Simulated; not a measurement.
W (Pm-3n, No. 223): coordinates from a relaxation with DFT r2SCAN, scalar-relativistic, plane waves, PAW.

```cif
data_structure
_symmetry_space_group_name_H-M 'Pm-3n'
_symmetry_Int_Tables_number 223
_cell_length_a 5.0530
_cell_length_b 5.0530
_cell_length_c 5.0530
_cell_angle_alpha 90.000
_cell_angle_beta 90.000
_cell_angle_gamma 90.000
_cell_volume 129.02
loop_
_atom_site_label
_atom_site_type_symbol
_atom_site_symmetry_multiplicity
_atom_site_Wyckoff_symbol
_atom_site_fract_x
_atom_site_fract_y
_atom_site_fract_z
_atom_site_occupancy
W1 W 6 c 0.25000 0.00000 0.50000 1
W2 W 2 a 0.00000 0.00000 0.00000 1
```

**What will an integrated-DPC-like image along [111] show? Simulated as the projected potential of neutral atoms (B = 0.5 Å²) blurred by a 0.50 Å probe, the thin-sample limit of integrated differential phase contrast. The display is stretched by a gamma of 0.65; percentages refer to the linear signal. Shot noise was added.**

The columns repeat on a hexagonal net with a repeat of 4.13 Å (plane group p6mm). The brightest columns hold 2 W per repeat; in falling brightness follow 1 W (about 50 %). Brightness is counted from the darkest point of the image. The shortest distance between visible columns is 1.03 Å in projection (between W columns). Along the beam the structure repeats every 8.75 Å (by the cell; the image doesn't show it).

```tsv
column	atoms along the beam per repeat	peak brightness
W	2 W	100 %
W	1 W	50 %
```

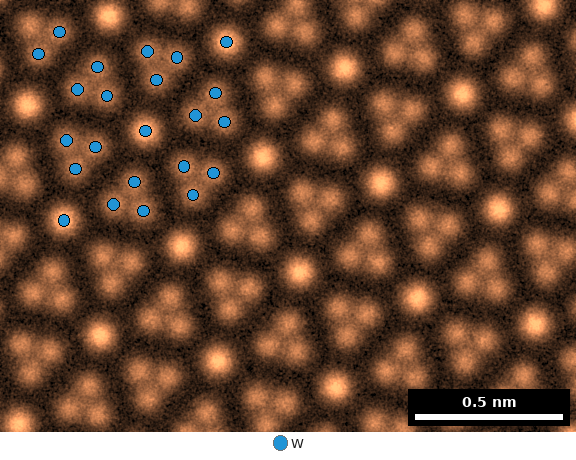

The simulated image, with the columns of the model marked in one corner.

Timing: the r2SCAN cell relaxation behind this (8 atoms in its input) needed 2.8 min of wall time on one thread (processor not recorded). The program was a development build.
